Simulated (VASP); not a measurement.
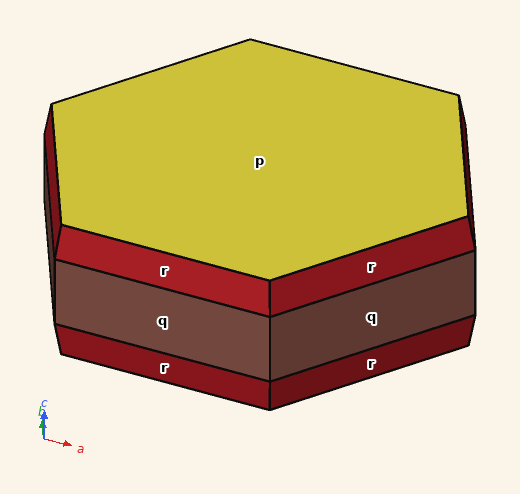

BFDH (Bravais–Friedel–Donnay–Harker) growth shape, computed from the cell and space group alone: each face lies at a distance from the centre proportional to 1/d(hkl), with d taken for the first order that the space group does not extinguish. It ignores bonding, solvent and kinetics. Faces of one form share a colour. Cell of CaMg2: space group P6_3/mmc (No. 194), a = 3.468 Å, b = 3.468 Å, c = 16.799 Å, α = 90.00°, β = 90.00°, γ = 120.00°. Source: a cell listed in the Materials Project, as set up for an electronic-structure calculation. Forms under 0.4 % of the area are left out.

### Index the forms that can be seen.

yellow (p): {002} (d = 8.40 Å, 57 % of the area); brown (q): {100} (d = 3.00 Å, 22 % of the area); red (r): {101} (d = 2.96 Å, 22 % of the area).

Run time: the PBE single point behind this (6 atoms in its input) took 2.5 min (wall time) on one MPI rank of Intel Xeon Platinum 8259CL (Skylake/Cascade Lake). Command: `mpirun -np 1 vasp_std > vasp.out`. The host was shared with other jobs, which can slow a run.
